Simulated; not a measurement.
**TiBO3: density, localisation and related maps**

Input file:

```
crystal:
  lattice:
    - [2.3895192866, 1.3795896034, 4.9729170878]
    - [-2.3895192866, 1.3795896034, 4.9729170878]
    - [0.0, -2.7591792068, 4.9729170878]
  atoms:
    - { symbol: Ti, position: [0.0, 0.0, 0.0], spin: 0.84 }
    - { symbol: Ti, position: [0.5, 0.5, 0.5], spin: 0.84 }
    - { symbol: B, position: [0.25, 0.25, 0.25] }
    - { symbol: B, position: [0.75, 0.75, 0.75] }
    - { symbol: O, position: [0.9602769556, 0.25, 0.5397230444] }
    - { symbol: O, position: [0.5397230444, 0.9602769556, 0.25] }
    - { symbol: O, position: [0.25, 0.5397230444, 0.9602769556] }
    - { symbol: O, position: [0.0397230444, 0.75, 0.4602769556] }
    - { symbol: O, position: [0.4602769556, 0.0397230444, 0.75] }
    - { symbol: O, position: [0.75, 0.4602769556, 0.0397230444] }
basis:
  ecutwfc: 420
kpoints:
  mp_grid: { grid: [6, 6, 6] }
hamiltonian:
  xc: pbe
  hubbard: { sites: [{ species: Ti, l: d, u_eff: 4.0 }] }
scf:
  occupations: { method: gaussian, width: 0.02 }
output:
  forces: true
  stress: true
  eigenvalues: true
  populations: true
  write_density: true
  write_potential: true
  elf: true
  volumetric_format: npy
magnetization:
  spin_polarized: true
relax:
  adjacent_minimum: "off"
  f_tol: 0.005
  max_steps: 80
  cell: { stress_tol: 0.05 }
```

Launched as:

```sh
dft run input.yaml --threads 2 --pin off --max-ram 5120MiB --backend cpu --events-out ev --progress --plain --runs-dir out
```

Below, planes, directions and counts refer to the conventional cell (a = 4.79 Å, b = 4.79 Å, c = 14.89 Å, α = 90.00°, β = 90.00°, γ = 120.00°).

The fields are those of the relaxed geometry.

Space group R-3c; Hubbard U of 4 eV on Ti d only; spin-polarised.

Computed with an electronic-structure code, DFT PBE+U, scalar-relativistic, plane waves, PAW.

In a PAW calculation such maps are meaningful between the atoms, not at the nuclei.

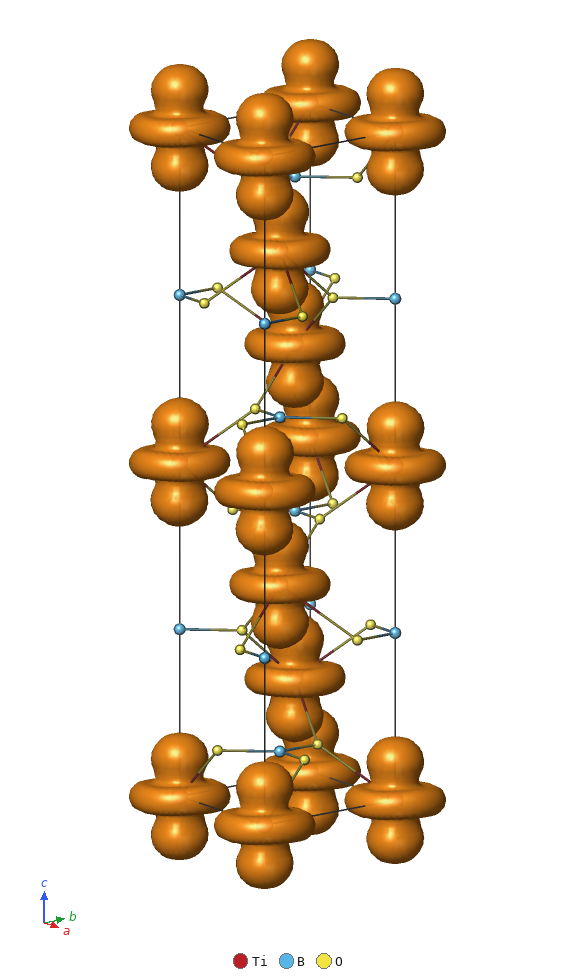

Figure 1. Isosurface of the spin density at +0.04 e/Å³ (orange), seen slightly off an axis. Sticks mark near contacts.

**Where is the spin, and how is it ordered?**

The spin density sits on Ti: +0.8 μB (×6) in one cell of 30 atoms: parallel moments (a ferromagnetic arrangement) in this solution. The cell of the calculation (10 atoms) carries 2.0 μB of net spin moment.

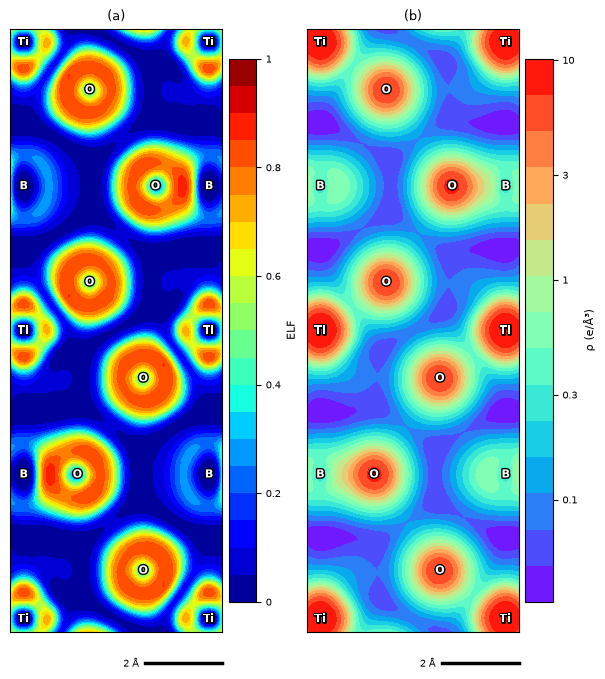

Figure 2. (a) electron localisation function; (b) valence pseudo-density on the (010) plane of the conventional cell.

**What do the fields say about this system?**

The plane passes through Ti, B and O nuclei.
B–O (1.39 Å): ρ is about 2 e/Å³ halfway; the ELF peaks at about 0.85 between the atoms, as expected for a shared but strongly polarised pair.
Ti–O (2.11 Å): ρ is about 0.46 e/Å³ halfway; the ELF peaks at about 0.85 in the valence shell of O, 0.7 Å from its nucleus, and is about 0.15 at the midpoint: no localised pair shows between them.
Between the atoms the lowest density in this plane is 0.03 e/Å³.
The features right at Ti lie inside the PAW spheres, where the map follows smoothed inner orbitals and isn't to be read closely.

**Does the calculation make it a metal, or give it a gap?**

It is gapped, with a Kohn–Sham gap of 2.2 eV on the k-point mesh (the band edges may lie off the mesh, which would make the gap smaller).

Timing: the PBE+U cell relaxation behind this (10 atoms in its input) took 35 s (wall time) on 2 threads of Intel Xeon Platinum 8488C (Sapphire Rapids), with a peak memory of 0.76 GiB. The host was shared with other jobs. The program was a development build.
